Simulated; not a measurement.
Run report: SiC, single-point calculation (part 2 of 2)

SiC (slab, 24 atoms in the cell); DFT PBE+D3(BJ), scalar-relativistic, plane waves, PAW, no spin polarisation; cutoff 420 eV, 3×3×1 k-mesh, Gaussian smearing of 0.05 eV. The structure derives from an entry of the Crystallography Open Database. It belongs to a series of runs on one base structure; here: the slab at its places in the relaxed adsorbed structure.

Geometry of the input (Å; fractional positions):
```
6.1500  0.0000  0.0000
-3.0750  5.3261  0.0000
0.0000  0.0000  23.6491
C  0.5000  0.0000  0.3383
C  0.5000  0.5000  0.3383
C  0.0000  0.0000  0.3383
C  -0.0000  0.5000  0.3383
Si 0.1667  0.8333  0.3648
Si 0.1667  0.3333  0.3648
Si 0.6667  0.8333  0.3648
Si 0.6667  0.3333  0.3648
C  0.6667  0.8333  0.4444
C  0.6667  0.3333  0.4444
C  0.1667  0.8333  0.4444
C  0.1667  0.3333  0.4444
Si 0.3332  0.6675  0.4700
Si 0.3340  0.1660  0.4698
Si 0.8332  0.6667  0.4669
Si 0.8326  0.1667  0.4700
C  0.8307  0.6691  0.5459
C  0.8344  0.1677  0.5549
C  0.3322  0.6657  0.5549
C  0.3333  0.1666  0.5521
Si 0.5043  0.4992  0.5739
Si 0.4996  0.0006  0.5816
Si -0.0056  0.5055  0.5722
Si 0.0007  -0.0046  0.5739
```

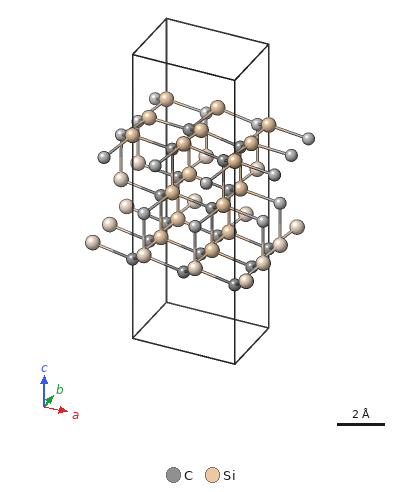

Figure 1. The structure as given in the input (ball-and-stick view of the cell of the calculation, with the vacuum cut short, seen slightly off an axis; neighbours outside the cell are drawn fainter).

Output, continued
```
--- Per-component energies (eV) ---
  E_band       = -656.245064
  E_kinetic    = 1594.263164
  E_local      = -48808.658312  (includes V_loc(G=0)·N_el)
  E_nonlocal   = 628.482547
  E_hartree    = 23663.697301
  E_xc         = -1251.327320
  E_vxc        = -1292.153591  (∫ρ·V_xc dr)
  E_paw        = -7341.565619  (= ΣΔE_a)
  E_vpaw       = -106.240790  (= ΣTr[D̂ρ^β])
  E_aug_tail   = 0.000154  (compensation charges beyond the density's cutoff)
  E_efield     = 0.021946  (sawtooth field / dipole correction)
  E_vefield    = 0.645717  (∫n·V_field dr)
  E_ewald      = 20885.307311
  E_disp       = -5.522969  (pairwise vdW)
  E_smearing   = -0.013116  (= −TS)
  E_closure    = 0.000000  (closes the sum)
  Σ components = -10635.314911   (vs F -10635.314911, Δ=0.00e0)
--- Forces (eV/Å), atoms counted from 1 ---
  atom   1  C      0.01235623    -0.00774271     2.22456460
  atom   2  C      0.08471308     0.05120130     2.17096291
  atom   3  C     -0.00201565    -0.09885873     2.17101034
  atom   4  C     -0.08780583     0.05089677     2.17325919
  atom   5  Si    -0.04579198    -0.01167817    -3.27080523
  atom   6  Si     0.01747478    -0.01002523    -3.17696107
  atom   7  Si     0.03791161    -0.02182619    -3.22467199
  atom   8  Si    -0.01256510     0.04540178    -3.27102187
  atom   9  C     -0.38635147     0.22136798     1.02987738
  atom  10  C      0.03273965    -0.34363399     0.94383918
  atom  11  C      0.30541163     0.14435918     0.94497365
  atom  12  C     -0.00695388     0.00567128     1.17599090
  atom  13  Si     0.07850492    -0.18226151     0.15126797
  atom  14  Si    -0.19721158     0.11092974    -0.08478896
  atom  15  Si    -0.03552394     0.02557656    -0.42420770
  atom  16  Si     0.19293004     0.02626310     0.15031770
  atom  17  C      0.12036407    -0.07254453     1.40204697
  atom  18  C     -0.18612004    -0.11489760    -0.16428327
  atom  19  C      0.00801337     0.21708469    -0.16318819
  atom  20  C      0.34295340    -0.19579390     0.20399435
  atom  21  Si    -0.26832662     0.15103483    -0.17670854
  atom  22  Si    -0.07786587     0.03841493    -0.40073233
  atom  23  Si     0.34141005    -0.19422676    -0.21084874
  atom  24  Si    -0.26826015     0.16529175    -0.17377667
  max |Σ_I F_I| component: 1.11e-4 eV/Å
--- Band table (eV; the first three rows and the last of 5) ---
  k-point 0: bands = ["-16.6513", "-15.2621", "-13.5630", "-13.3533", "-13.3010", "-13.1412", "-12.7481", "-12.7292", "-12.6699", "-10.7607", "-10.7034", "-10.6947", "-9.8937", "-9.8528", "-9.6412", "-8.9516", "-8.8862", "-8.8604", "-8.6142", "-7.6480", "-7.6440", "-7.6344", "-5.3656", "-5.2991", "-5.1003", "-5.0221", "-4.7438", "-4.6389", "-4.6218", "-4.2359", "-4.2111", "-4.2097", "-3.7435", "-3.6628", "-3.6393", "-2.7865", "-2.7713", "-2.1646", "-2.1599", "-1.8740", "-1.8736", "-1.8560", "-1.4251", "-0.6863", "-0.6391", "-0.6102", "-0.4339", "-0.4303", "-0.4231", "-0.3461", "-0.3460", "0.0582", "1.1216", "1.2566", "1.2703", "2.6075", "2.6478", "2.7132", "3.5970", "3.6216", "3.6637", "3.7560", "4.0365", "4.6992", "4.9076", "4.9984", "5.0247", "5.0707", "5.7011", "5.7636", "5.8187", "5.8766"]
  k-point 1: bands = ["-16.1824", "-14.8575", "-14.7881", "-13.7057", "-13.6294", "-13.5525", "-12.7037", "-12.6890", "-12.6716", "-11.4798", "-10.6513", "-10.6295", "-9.1939", "-9.1400", "-8.5254", "-8.4919", "-8.4008", "-8.1934", "-7.6317", "-6.9654", "-6.9594", "-6.3898", "-6.1004", "-6.0779", "-5.3801", "-5.3287", "-5.2513", "-5.2105", "-5.0879", "-5.0629", "-4.5001", "-4.3176", "-4.0086", "-3.9026", "-3.8964", "-3.8233", "-3.4352", "-3.3266", "-3.0202", "-3.0087", "-2.6009", "-2.1583", "-1.5523", "-0.9676", "-0.8026", "-0.7947", "-0.5804", "-0.5384", "-0.2373", "-0.1284", "-0.0820", "0.1922", "1.7354", "2.5903", "2.6032", "3.1901", "3.5515", "3.8338", "3.8709", "4.1493", "4.3775", "4.4424", "4.6057", "4.7304", "4.9283", "5.3101", "5.3509", "5.4385", "5.7819", "5.8623", "6.1264", "6.2636"]
  k-point 2: bands = ["-16.1824", "-14.8575", "-14.7881", "-13.7056", "-13.6292", "-13.5525", "-12.7037", "-12.6891", "-12.6716", "-11.4798", "-10.6512", "-10.6296", "-9.1938", "-9.1402", "-8.5253", "-8.4920", "-8.4008", "-8.1935", "-7.6317", "-6.9653", "-6.9594", "-6.3900", "-6.1000", "-6.0781", "-5.3801", "-5.3288", "-5.2510", "-5.2105", "-5.0874", "-5.0632", "-4.4999", "-4.3176", "-4.0084", "-3.9026", "-3.8968", "-3.8233", "-3.4353", "-3.3269", "-3.0202", "-3.0088", "-2.6011", "-2.1582", "-1.5524", "-0.9675", "-0.8027", "-0.7947", "-0.5802", "-0.5384", "-0.2370", "-0.1284", "-0.0821", "0.1916", "1.7351", "2.5910", "2.6031", "3.1898", "3.5509", "3.8354", "3.8701", "4.1494", "4.3776", "4.4428", "4.6048", "4.7298", "4.9282", "5.3105", "5.3510", "5.4384", "5.7822", "5.8623", "6.1268", "6.2633"]
  k-point 4: bands = ["-16.1842", "-14.8568", "-14.7791", "-13.7449", "-13.5926", "-13.5638", "-12.6981", "-12.6798", "-12.6772", "-11.4794", "-10.6561", "-10.6248", "-9.1983", "-9.1473", "-8.5338", "-8.4763", "-8.4456", "-8.1645", "-7.6221", "-6.9659", "-6.9638", "-6.3746", "-6.0886", "-6.0803", "-5.4028", "-5.3047", "-5.2627", "-5.2205", "-5.0927", "-5.0388", "-4.4948", "-4.3303", "-3.9969", "-3.8958", "-3.8922", "-3.8256", "-3.4282", "-3.3411", "-3.0216", "-3.0068", "-2.6063", "-2.1588", "-1.5526", "-0.9742", "-0.8017", "-0.7773", "-0.5791", "-0.5709", "-0.2320", "-0.1355", "-0.1314", "0.2359", "1.7434", "2.5564", "2.6429", "3.1933", "3.5520", "3.8341", "3.8895", "4.1371", "4.4011", "4.4201", "4.5714", "4.7171", "4.9297", "5.3162", "5.3878", "5.4450", "5.7571", "5.8689", "6.1613", "6.1629"]
```

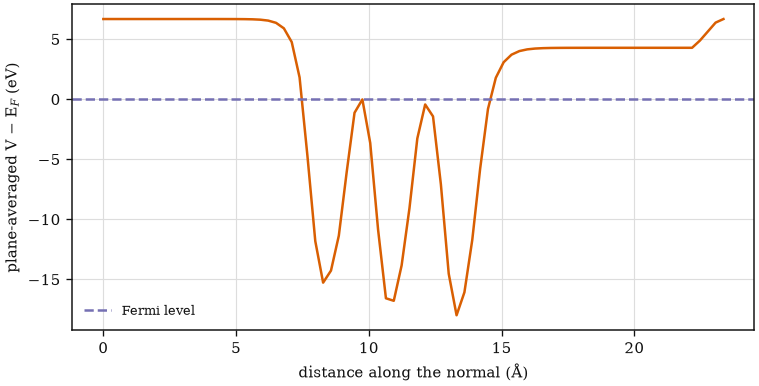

Figure 2. Plane average of the electrostatic potential energy of an electron across the cell, from the Fermi level. The vacuum level lies 4.28 eV above the Fermi level on the upper side and 6.68 eV on the lower.

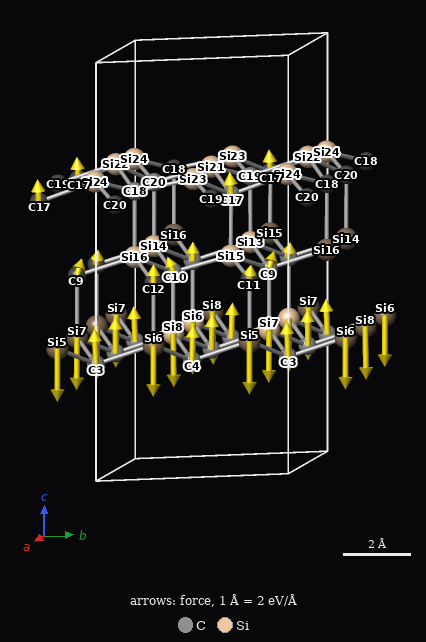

Figure 3. Forces on the atoms as yellow arrows (ball-and-stick view of the cell of the calculation, with the vacuum cut short, seen slightly off an axis; neighbours outside the cell are drawn fainter; atoms are numbered from 1 in the order of the input). The largest act on Si5, Si8 (3.27 eV/Å); Si7 (3.22 eV/Å); Si6 (3.18 eV/Å); C1 (2.22 eV/Å), among others. The geometry is not a stationary point of this energy.

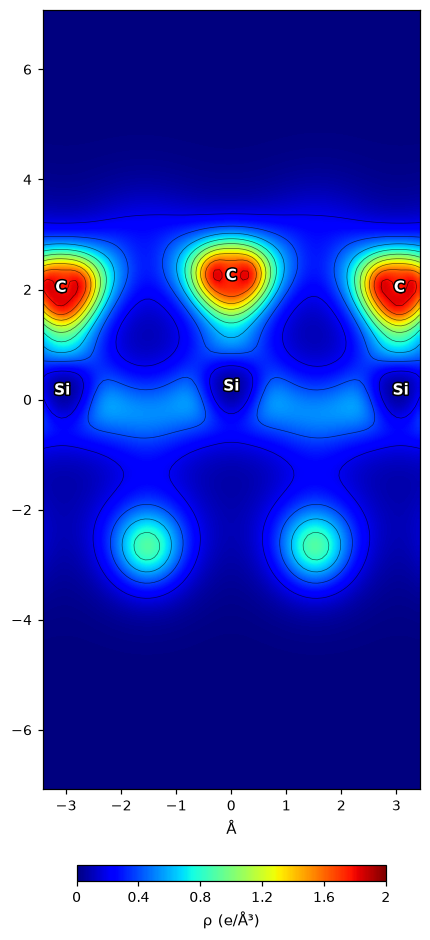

Figure 4. Valence pseudo-density on the (010) plane of the calculation cell, a cut from vacuum to vacuum. Atoms in the plane: Si and C. Si–C (1.87 Å): the density is about 0.85 e/Å³ at the midpoint. Si–C (1.87 Å): ρ is about 0.85 e/Å³ halfway. Si–C (2.01 Å): ρ is about 0.67 e/Å³ halfway. The density dies away to nearly zero in the vacuum. The plotted fields are those of the smooth pseudo-waves, so they aren't physical inside the PAW spheres.

Results in brief

```csv
quantity,value
outcome,converged
electrons treated,96
free energy,−10635.3149 eV
"work function, top face",4.28 eV
"work function, bottom face",6.68 eV
Fermi energy,−0.407 eV
gap on the k-point mesh,none (metallic)
work function (upper face),4.28 eV
largest force (length of the vector),3.271 eV/Å
wall time,25 s (CPU time 50 s)
peak memory,0.99 GiB
```

Hardware used: 2 threads of Arm Neoverse V1. The host was shared with other jobs. The program was a development build.
